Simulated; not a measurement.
**Geometry relaxation of VInO4 (part 2 of 2)**

VInO4 (Cmcm, 12 atoms in the cell); DFT with r2SCAN, PAW plane waves, no spin polarisation; cutoff 500 eV, 5×5×3 k-mesh, Fermi–Dirac smearing. The structure derives from an entry of the Crystallography Open Database.

Geometry of the input (Å; fractional positions):
```
2.8541  4.2239  0.0000
2.8541  -4.2239  0.0000
0.0000  0.0000  -6.5478
In 0.0000  0.0000  0.0000
In 0.0000  0.0000  0.5000
V  0.3617  0.6383  0.7500
V  0.6383  0.3617  0.2500
O  0.7399  0.7737  0.7500
O  0.2601  0.2263  0.2500
O  0.7737  0.7399  0.2500
O  0.2263  0.2601  0.7500
O  0.7492  0.2508  0.0427
O  0.2508  0.7492  0.5427
O  0.2508  0.7492  0.9573
O  0.7492  0.2508  0.4573
```

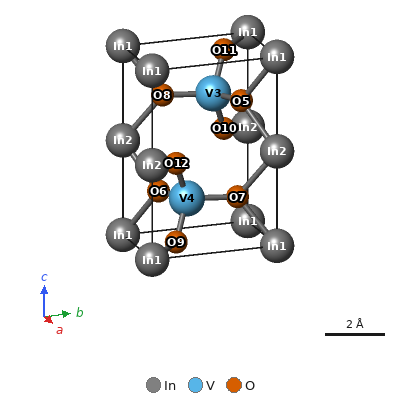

Fig. 1: The geometry at step 3 of the log (ball-and-stick view of the cell of the calculation, seen slightly off an axis; atoms are numbered from 1 in the order of the input).

**Output, continued**
```
--- Forces (eV/Å), atoms counted from 1 ---
  atom   1  In     0.00000000     0.00000000    -0.00000000
  atom   2  In     0.00000000     0.00000000     0.00000000
  atom   3  V     -0.00000000     0.00973216    -0.00000000
  atom   4  V      0.00000000    -0.00973216     0.00000000
  atom   5  O     -0.00687499     0.00761164    -0.00000000
  atom   6  O      0.00687499    -0.00761164     0.00000000
  atom   7  O     -0.00687499    -0.00761164     0.00000000
  atom   8  O      0.00687499     0.00761164    -0.00000000
  atom   9  O     -0.00000000     0.01979563     0.00518614
  atom  10  O      0.00000000    -0.01979563     0.00518614
  atom  11  O      0.00000000    -0.01979563    -0.00518614
  atom  12  O     -0.00000000     0.01979563    -0.00518614
  max |Σ_I F_I| component: 6.94e-18 eV/Å
--- Stress (GPa, compression-positive) ---
        3.325769      -0.000000      -0.000000
       -0.000000       2.034278      -0.000000
       -0.000000      -0.000000       3.300009
  P = ⅓ Tr σ = 2.8867 GPa (28.867 kbar)
--- Band table (eV; the first three rows and the last of 18) ---
  k-point 0: bands = ["-60.6988", "-60.6986", "-33.6382", "-33.6346", "-33.5119", "-33.5107", "-33.4119", "-33.4118", "-13.0207", "-12.3957", "-12.3858", "-12.0623", "-12.0039", "-11.9847", "-11.6470", "-11.4328", "-7.2847", "-7.2575", "-7.1070", "-7.0580", "-7.0281", "-7.0101", "-6.9372", "-6.7998", "-6.6641", "-6.3764", "0.2774", "0.5187", "1.1605", "1.3857", "1.8399", "2.1989", "2.4542", "2.4625", "2.4695", "2.4912", "2.8647", "2.9377", "3.1559", "3.2664", "3.6309", "3.7467", "3.9239", "4.1637", "4.2725", "4.3391", "4.4205", "4.8056", "5.0752", "5.2489", "9.1850", "9.4915", "9.7437", "9.8289", "9.8932", "10.6208", "10.9318", "11.0796", "11.0889", "11.3015", "11.5777", "13.7557"]
  k-point 1: bands = ["-60.6988", "-60.6987", "-33.6373", "-33.6355", "-33.5116", "-33.5110", "-33.4119", "-33.4118", "-12.8889", "-12.5874", "-12.2980", "-12.1079", "-12.0321", "-11.9827", "-11.5880", "-11.4808", "-7.1735", "-7.0653", "-7.0638", "-7.0461", "-7.0302", "-7.0212", "-6.9824", "-6.8131", "-6.7192", "-6.6110", "0.4149", "0.5247", "1.3566", "1.6019", "1.8535", "2.0740", "2.2464", "2.3496", "2.5106", "2.5138", "2.6842", "2.7369", "3.1843", "3.3640", "3.4001", "3.9540", "3.9562", "3.9666", "4.4728", "4.4788", "4.4832", "4.5857", "5.0783", "5.1715", "9.2839", "9.4473", "9.7604", "9.8049", "10.4520", "10.6710", "10.9708", "11.0492", "11.0848", "11.0956", "11.7533", "12.8337"]
  k-point 2: bands = ["-60.6988", "-60.6986", "-33.6380", "-33.6348", "-33.5120", "-33.5108", "-33.4121", "-33.4117", "-12.9378", "-12.4973", "-12.2752", "-12.1440", "-11.9754", "-11.9486", "-11.6866", "-11.4737", "-7.2840", "-7.2553", "-7.1074", "-7.0554", "-7.0235", "-7.0044", "-6.9374", "-6.8021", "-6.6685", "-6.3887", "0.2619", "0.3930", "1.1249", "1.3250", "1.6401", "2.2143", "2.3956", "2.5278", "2.6054", "2.6625", "2.9132", "3.0339", "3.1785", "3.3138", "3.6680", "3.7972", "3.9405", "3.9577", "4.1096", "4.5411", "4.7253", "4.8982", "4.8999", "5.0772", "9.2279", "9.5178", "9.5771", "9.7132", "9.8070", "10.7908", "10.7999", "10.9823", "11.0948", "11.5977", "11.7388", "13.7320"]
  k-point 17: bands = ["-60.6987", "-60.6987", "-33.6368", "-33.6360", "-33.5120", "-33.5116", "-33.4123", "-33.4118", "-12.7214", "-12.4956", "-12.2962", "-12.1064", "-11.9945", "-11.9358", "-11.7405", "-11.6625", "-7.1764", "-7.0690", "-7.0634", "-7.0298", "-7.0095", "-7.0065", "-6.9856", "-6.8262", "-6.7477", "-6.6121", "0.0727", "0.0927", "1.3627", "1.4160", "1.6649", "1.7497", "1.7745", "2.4757", "2.7936", "2.8106", "2.8985", "2.9609", "3.1917", "3.2820", "3.5973", "3.8528", "4.1079", "4.1238", "4.6420", "4.6522", "4.7721", "4.9911", "5.1131", "5.1559", "9.2641", "9.3730", "9.4710", "9.6486", "10.3990", "10.5105", "10.9926", "11.0078", "11.1166", "11.2063", "12.8317", "13.3001"]
--- Relaxed structure (4 steps of the walk, 4 accepted, 0 SCFs on fresh bases) ---
  F+E_penalty+E_count = -21612.96102082 eV   max|allowed force component| = 1.983e-2 eV/Å
  atoms:
    - { symbol: In, position: [-3.326126199942461e-20, 9.518929244673279e-21, -1.6385829581000832e-20] }
    - { symbol: In, position: [-3.3261261999424696e-20, 9.5189292446732e-21, 0.5000000000000001] }
    - { symbol: V, position: [0.36181540335803153, 0.6381845966419685, 0.7500000000000002] }
    - { symbol: V, position: [0.6381845966419685, 0.36181540335803153, 0.25000000000000006] }
    - { symbol: O, position: [0.735102337404299, 0.7769901008684249, 0.7500000000000002] }
    - { symbol: O, position: [0.26489766259570097, 0.2230098991315752, 0.25000000000000006] }
    - { symbol: O, position: [0.7769901008684249, 0.735102337404299, 0.25000000000000006] }
    - { symbol: O, position: [0.2230098991315752, 0.26489766259570097, 0.7500000000000002] }
    - { symbol: O, position: [0.74943332934118, 0.25056667065882, 0.041652753998072625] }
    - { symbol: O, position: [0.25056667065882, 0.74943332934118, 0.5416527539980727] }
    - { symbol: O, position: [0.25056667065882, 0.74943332934118, 0.9583472460019274] }
    - { symbol: O, position: [0.74943332934118, 0.25056667065882, 0.4583472460019275] }
--- Löwdin populations: 12 sites ---
  site symbol       q [e]
     0     In     11.7103
     1     In     11.7103
     2      V     11.5096
     3      V     11.5096
     4      O      6.7153
     5      O      6.7153
     6      O      6.7153
     7      O      6.7153
     8      O      6.5827
     9      O      6.5827
    10      O      6.5827
    11      O      6.5827
  spilling = 0.003680 (of n_electrons = 100.000000)
--- Bader charges: 12 sites ---
  site symbol  charge [e]  shift [e]
     0     In      2.0640     0.0024
     1     In      2.0640     0.0024
     2      V      2.2775     0.0127
     3      V      2.2775     0.0127
     4      O     -1.1706     0.0029
     5      O     -1.1706     0.0029
     6      O     -1.1707     0.0029
     7      O     -1.1706     0.0029
     8      O     -1.0001     0.0047
     9      O     -1.0001     0.0047
    10      O     -1.0001     0.0047
    11      O     -1.0001     0.0047
  estimated error of the sums over rays = 4.5e-4 e
```

**Trajectory as extended XYZ (Å, eV, eV/Å), 4 frames, from step=1 to step=4**
```
12
Lattice="2.8541 4.2239 0.0000 2.8541 -4.2239 0.0000 0.0000 0.0000 -6.5478" Properties=species:S:1:pos:R:3:forces:R:3 step=1 energy=-21612.92459
In    0.0000    0.0000    0.0000    0.0000   0.0000   0.0000
In    0.0000    0.0000   -3.2739    0.0000   0.0000   0.0000
V     2.8541   -1.1683   -4.9108    0.0000   0.8904   0.0000
V     2.8541    1.1683   -1.6369    0.0000  -0.8904   0.0000
O     4.3199   -0.1428   -4.9108   -0.4319  -0.4327   0.0000
O     1.3882    0.1428   -1.6369    0.4319   0.4327   0.0000
O     4.3199    0.1428   -1.6369   -0.4319   0.4327   0.0000
O     1.3882   -0.1428   -4.9108    0.4319  -0.4327   0.0000
O     2.8541    2.1052   -0.2796    0.0000   0.0278   0.1522
O     2.8541   -2.1052   -3.5535    0.0000  -0.0278   0.1522
O     2.8541   -2.1052   -6.2682    0.0000  -0.0278  -0.1522
O     2.8541    2.1052   -2.9943    0.0000   0.0278  -0.1522
12
Lattice="2.8541 4.2239 0.0000 2.8541 -4.2239 0.0000 0.0000 0.0000 -6.5478" Properties=species:S:1:pos:R:3:forces:R:3 step=2 energy=-21612.95225
In    0.0000    0.0000    0.0000    0.0000   0.0000   0.0000
In    0.0000    0.0000   -3.2739    0.0000   0.0000   0.0000
V     2.8541   -1.1650   -4.9108    0.0000   0.4636   0.0000
V     2.8541    1.1650   -1.6369    0.0000  -0.4636   0.0000
O     4.3201   -0.1610   -4.9108   -0.2195  -0.1883   0.0000
O     1.3880    0.1610   -1.6369    0.2195   0.1883   0.0000
O     4.3201    0.1610   -1.6369   -0.2195   0.1883   0.0000
O     1.3880   -0.1610   -4.9108    0.2195  -0.1883   0.0000
O     2.8541    2.1023   -0.2773    0.0000   0.0806   0.1232
O     2.8541   -2.1023   -3.5512    0.0000  -0.0806   0.1232
O     2.8541   -2.1023   -6.2705    0.0000  -0.0806  -0.1232
O     2.8541    2.1023   -2.9966    0.0000   0.0806  -0.1232
12
Lattice="2.8541 4.2239 0.0000 2.8541 -4.2239 0.0000 0.0000 0.0000 -6.5478" Properties=species:S:1:pos:R:3:forces:R:3 step=3 energy=-21612.96063
In    0.0000    0.0000    0.0000    0.0000   0.0000   0.0000
In    0.0000    0.0000   -3.2739    0.0000   0.0000   0.0000
V     2.8541   -1.1642   -4.9108    0.0000  -0.0022   0.0000
V     2.8541    1.1642   -1.6369    0.0000   0.0022   0.0000
O     4.3174   -0.1749   -4.9108   -0.0290  -0.0012   0.0000
O     1.3908    0.1749   -1.6369    0.0290   0.0012   0.0000
O     4.3174    0.1749   -1.6369   -0.0290   0.0012   0.0000
O     1.3908   -0.1749   -4.9108    0.0290  -0.0012   0.0000
O     2.8541    2.1040   -0.2728    0.0000   0.0314   0.0008
O     2.8541   -2.1040   -3.5467    0.0000  -0.0314   0.0008
O     2.8541   -2.1040   -6.2750    0.0000  -0.0314  -0.0008
O     2.8541    2.1040   -3.0011    0.0000   0.0314  -0.0008
12
Lattice="2.8541 4.2239 0.0000 2.8541 -4.2239 0.0000 0.0000 0.0000 -6.5478" Properties=species:S:1:pos:R:3:forces:R:3 step=4 energy=-21612.96102
In    0.0000    0.0000    0.0000    0.0000   0.0000   0.0000
In    0.0000    0.0000   -3.2739    0.0000   0.0000   0.0000
V     2.8541   -1.1674   -4.9108    0.0000   0.0097   0.0000
V     2.8541    1.1674   -1.6369    0.0000  -0.0097   0.0000
O     4.3156   -0.1769   -4.9108   -0.0069   0.0076   0.0000
O     1.3925    0.1769   -1.6369    0.0069  -0.0076   0.0000
O     4.3156    0.1769   -1.6369   -0.0069  -0.0076   0.0000
O     1.3925   -0.1769   -4.9108    0.0069   0.0076   0.0000
O     2.8541    2.1072   -0.2727    0.0000   0.0198   0.0052
O     2.8541   -2.1072   -3.5466    0.0000  -0.0198   0.0052
O     2.8541   -2.1072   -6.2750    0.0000  -0.0198  -0.0052
O     2.8541    2.1072   -3.0012    0.0000   0.0198  -0.0052
```

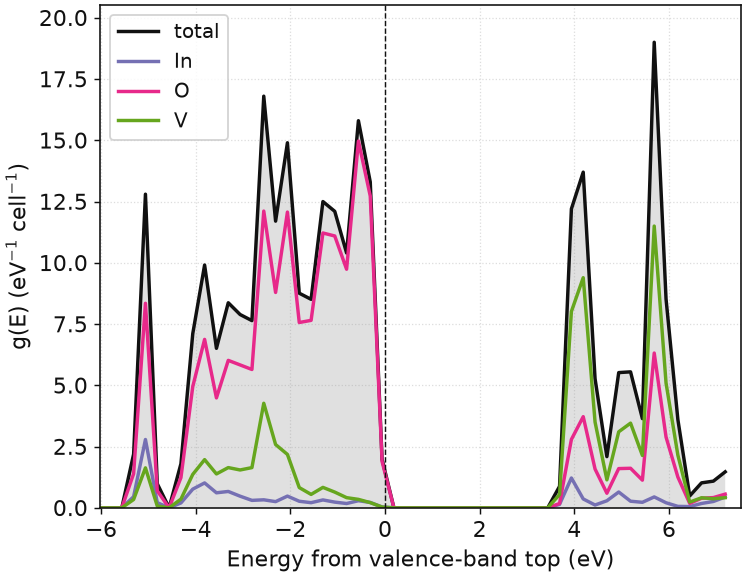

Fig. 2: Density of states (projected on Löwdin-orthogonalised atomic shells), with energies from the valence-band top. There is a gap of 3.69 eV on the k-point mesh.

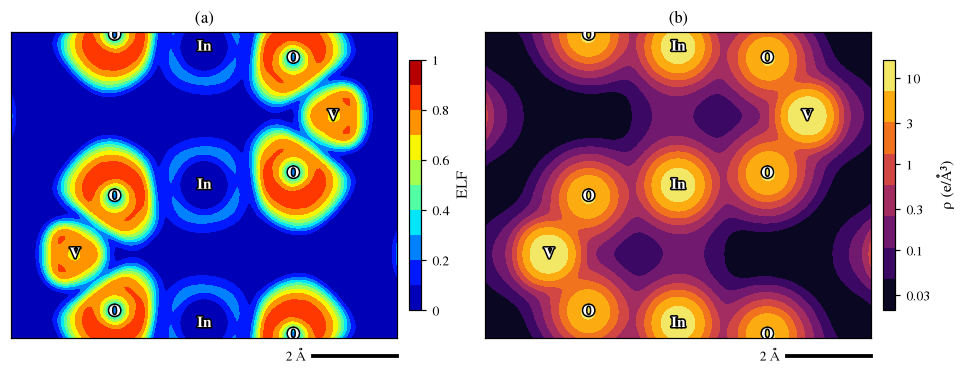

Fig. 3: (a) ELF; (b) valence electron density on the (100) plane of the conventional cell. Atoms in the plane: In, V and O. V–O (1.66 Å): the density is about 1.6 e/Å³ at the midpoint; the ELF is about 0.30 at the midpoint. In–O (2.13 Å): the density is about 0.52 e/Å³ at the midpoint; the ELF is about 0.15 at the midpoint. Away from the nuclei the density in this plane falls to 0.008 e/Å³ at its lowest. The strong features right at V lie inside the PAW spheres (semicore, d or f shells) and say nothing about bonding. Core electrons are frozen (PAW), so the fields are smoothed inside the atomic spheres.

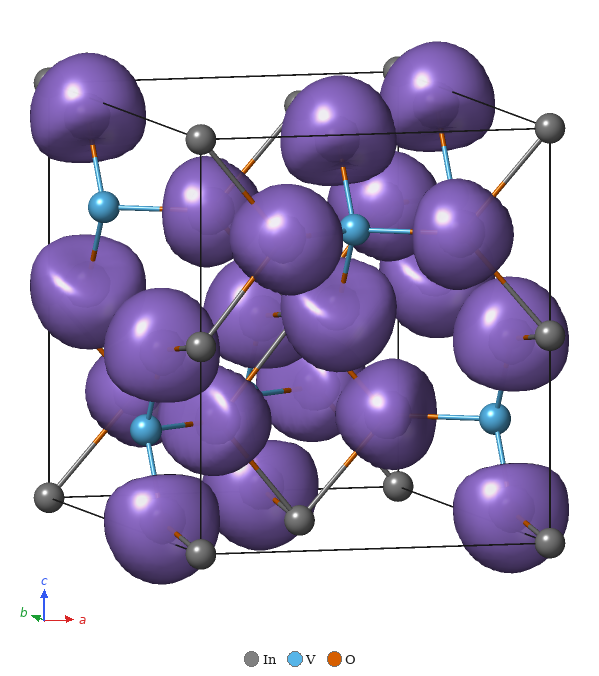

Fig. 4: Isosurface of the electron localisation function at 0.7 (purple), seen slightly off an axis. Core shells and regions of very low density are left out. Sticks mark near contacts. The outline is the cell set on symmetry axes. Values along the shortest contacts: V–O (1.66 Å): the ELF is about 0.30 at the midpoint. In–O (2.13 Å): the ELF is about 0.15 at the midpoint.

**Results in brief**

```json
{"quantity": "outcome", "value": "converged"}
{"quantity": "space group (tolerance 0.01 Å)", "value": "Cmcm (63)"}
{"quantity": "electrons treated", "value": "100"}
{"quantity": "free energy", "value": "−21612.9610 eV"}
{"quantity": "Fermi energy", "value": "7.150 eV"}
{"quantity": "gap on the k-point mesh", "value": "3.69 eV"}
{"quantity": "pressure", "value": "2.89 GPa"}
{"quantity": "final volume", "value": "157.87 Å³"}
{"quantity": "largest force (length of the vector) at the end", "value": "0.020 eV/Å"}
{"quantity": "final cell", "value": "a = 5.098 Å, b = 5.098 Å, c = 6.548 Å, α = 90.00°, β = 90.00°, γ = 111.91°"}
{"quantity": "wall time", "value": "1.9 min (CPU time 3.8 min)"}
{"quantity": "peak memory", "value": "0.93 GiB"}
```

Warnings of the run: the SCF threshold is looser than advised for the printed stress.

Hardware: 2 threads of Arm Neoverse V2. The host was shared with other jobs. The program was a development build.
